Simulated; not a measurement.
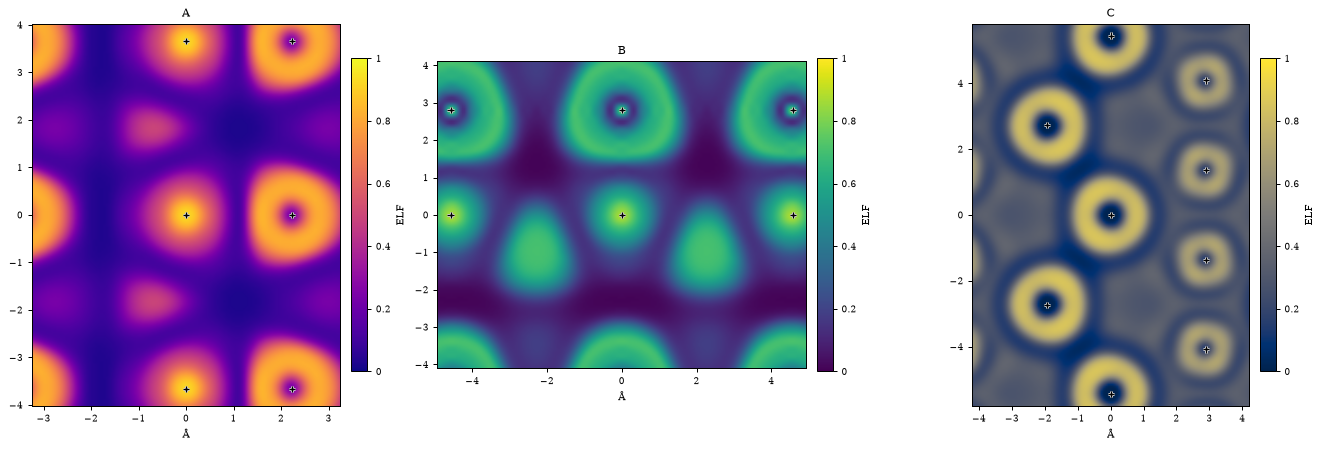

The electron localisation function of 3 systems, each on a plane through atoms (crosses mark nuclei in the plane).

These are results of an electronic-structure code, DFT, PBE, PAW with the program's default frozen-core files, scalar-relativistic, not measurements.

System 1: LaRu₂, the (101) plane of the conventional cell. Space group Fd-3m; computed without spin polarisation.

System 2: AgI, the (010) plane of the conventional cell. Space group P6₃mc; computed pressure about 2 GPa in this cell.

System 3: CdO, the (11̄0) plane of the conventional cell. Space group P6₃mc.

```cif
data_structure
_symmetry_space_group_name_H-M 'P 1'
_symmetry_Int_Tables_number 1
_cell_length_a 3.6691
_cell_length_b 3.6691
_cell_length_c 5.7989
_cell_angle_alpha 90.000
_cell_angle_beta 90.000
_cell_angle_gamma 120.000
_cell_volume 67.61
loop_
_atom_site_label
_atom_site_type_symbol
_atom_site_fract_x
_atom_site_fract_y
_atom_site_fract_z
_atom_site_occupancy
Cd1 Cd 0.33333 0.66667 0.99506 1
Cd2 Cd 0.66667 0.33333 0.49506 1
O1 O 0.33333 0.66667 0.38094 1
O2 O 0.66667 0.33333 0.88094 1
```

Which map belongs to which system?

Answer. Panel A is system 3, CdO: the plane holds Cd and O. Cd–O (2.24 Å): the ELF peaks at about 0.85 in the valence shell of O, 0.6 Å from its nucleus, and drops to about 0.10 between the two atoms; no shared electron pair shows on this line. Panel B is system 2, AgI: the plane holds Ag and I. Ag–I (2.82 Å): the ELF is about 0.35 at the midpoint and 0.15 at its lowest between the atoms. Panel C is system 1, LaRu₂: the plane holds La and Ru. Ru–Ru (2.73 Å): the ELF is about 0.30 at the midpoint: no localised pair shows between them.

Time and hardware: 3 timed runs behind this (inputs of 4 to 6 atoms) took 35 to 85 s of wall time each, on 1 to 2 threads of various AMD EPYC, Arm Neoverse and Intel Xeon processors. Launch command of the longest: `dft run input.yaml --threads 1 --pin off --max-ram 4096MiB --backend cpu --events-out ev --progress --plain --runs-dir out`. The hosts were shared, so the times are rough. The program was a development build.
